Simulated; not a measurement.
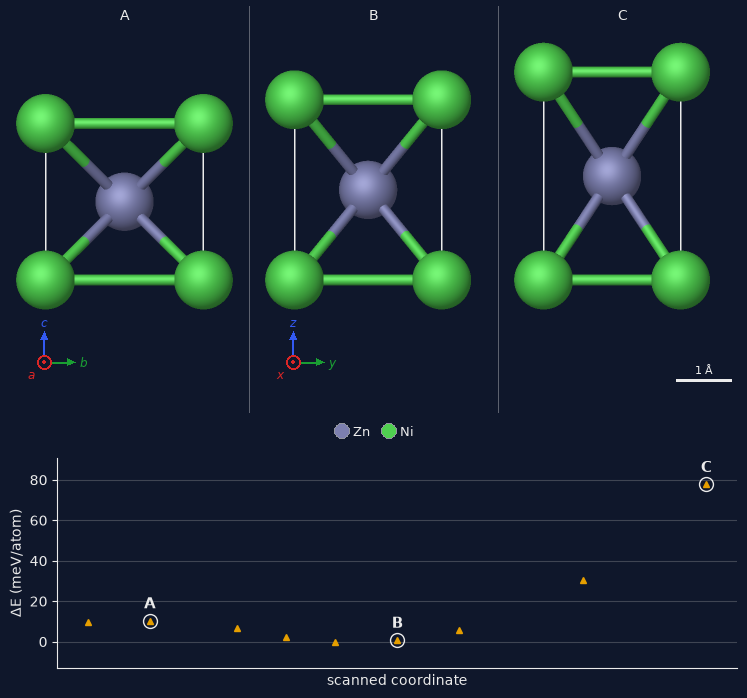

Frames of a one-coordinate scan of crystalline ZnNi (P4/mmm). x, y and z are the Cartesian axes of the input. Style: ball-and-stick. Shown: the cell of the calculation, along the a axis.

Level of theory: DFT r2SCAN, scalar-relativistic, plane waves, PAW. Settings: plane-wave cutoff 500 eV; k-point mesh 20 × 20 × 16; occupations gaussian; smearing width 0.15 eV; no spin polarisation. Energies (free energies at the smearing named) are counted from the cell as listed in its source, which wasn't relaxed.

**Which coordinate changes from frame to frame?**

The ratio of the cell's length along z to its lengths across, counted as 1 for the reference, is changed at fixed volume (a c/a path), with the atoms kept at their fractional coordinates. In the frames the relative ratio is 0.85 (A), 1.05 (B), 1.30 (C). The lowest computed point lies at the relative ratio 1.00 (0.0 meV/atom). At the ends of the scan the energy is 9.7 meV/atom (0.80) and 77.7 meV/atom (1.30). The unrelaxed reference is under a pressure of −7.9 GPa. The distortion keeps the space group P4/mmm. At the relative ratio 1.30 the cell of the drawing goes a 2.754 → 2.524 Å, b 2.754 → 2.524 Å, c 3.214 → 3.828 Å.

Limits of the set-up: an element that often carries a moment was run without spin polarisation.

Timing: 9 of the runs behind this (r2SCAN single point; inputs of 2 atoms) took 40 to 54 s of wall time each (median 51 s), on one thread of Arm Neoverse V1. Launch command: `dft run input.yaml --threads 1 --pin off --max-ram 2560MiB --backend cpu --events-out ev --progress --plain --runs-dir out`. The hosts were shared, so the times are rough. The program was a development build.
